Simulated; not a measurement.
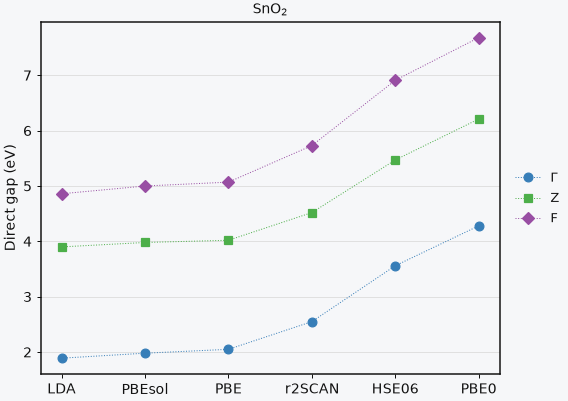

Direct gap at each named k point, by several methods on one cell of SnO₂, space group R-3m (No. 166), 3 atoms in the primitive cell; a = 3.234 Å, c = 14.402 Å (hexagonal axes). All runs are without spin-orbit coupling and carry no moments. In reduced coordinates of the cell that was run, Z is (0.5, 0.5, 0.5) and F is (0.5, 0.5, 0). The smallest gap is indirect or lies off these points.

Q: Does HSE06 open these direct gaps by one amount over PBE?

A: The shifts are +1.51 eV at Γ, +1.45 eV at Z and +1.84 eV at F, and at points that aren't plotted +1.76 eV (L): over the named points that both runs hold, a spread of 0.39 eV on a mean of 1.64 eV, so one shift describes them only roughly.

Q: How do the methods rank at Γ?

A: From low to high: LDA 1.89, PBEsol 1.98, PBE 2.05, r2SCAN 2.55, HSE06 3.56, PBE0 4.28 eV.

| method | program | Γ (eV) | Z (eV) | F (eV) |
| --- | --- | --- | --- | --- |
| LDA | unnamed code | 1.89 | 3.90 | 4.86 |
| PBEsol | unnamed code | 1.98 | 3.98 | 5.00 |
| PBE | unnamed code | 2.05 | 4.02 | 5.07 |
| r2SCAN | unnamed code | 2.55 | 4.52 | 5.73 |
| HSE06 | unnamed code | 3.56 | 5.47 | 6.91 |
| PBE0 | unnamed code | 4.28 | 6.21 | 7.68 |

Settings. LDA: built-in PAW, 10×10×10 k mesh, 420 eV cutoff, Fermi-Dirac smearing of 0.05 eV. PBEsol: built-in PAW, 10×10×10 k mesh, 420 eV cutoff, Fermi-Dirac smearing of 0.05 eV. PBE: built-in PAW, 10×10×10 k mesh, 420 eV cutoff, Fermi-Dirac smearing of 0.05 eV. r2SCAN: built-in PAW, 10×10×10 k mesh, 500 eV cutoff, Fermi-Dirac smearing of 0.05 eV. HSE06: built-in PAW, 8×8×8 k mesh, 420 eV cutoff, Fermi-Dirac smearing of 0.05 eV. PBE0: built-in PAW, 6×6×6 k mesh, 420 eV cutoff, Fermi-Dirac smearing of 0.05 eV.

These are six of the 7 methods that were run on this cell. The usual form of SnO2 is rutile. LDA, PBEsol, r2SCAN, HSE06 and PBE0: the PAW data sets were made with another functional. LDA, GGA and most meta-GGA functionals understate gaps. PBE0: the k mesh is thin for exact exchange. Over all k points computed the smallest gap is 1.77 eV in LDA, 1.87 eV in PBEsol, 1.94 eV in PBE, 2.43 eV in r2SCAN, 3.46 eV in HSE06 and 4.17 eV in PBE0. In reduced coordinates of the cell that was run, L is (0.5, 0, 0).

Wall time of the runs with 3 atoms in the input, where recorded: PBE single point, 2.8 s on 2 threads; PBEsol single point, 5.5 s on one thread; LDA band structure, 7.7 s on one thread; r2SCAN band structure, 8.2 s on 2 threads; HSE06 band structure, 1.9 min on one NVIDIA H100 GPU, with 2 threads. They ran on 1 to 2 threads of various AMD EPYC, Arm Neoverse and Intel Xeon processors, plus one NVIDIA H100 GPU for one of the runs. The times give a sense of scale, and aren't a controlled comparison. The hosts were shared with other jobs. The program was a development build.
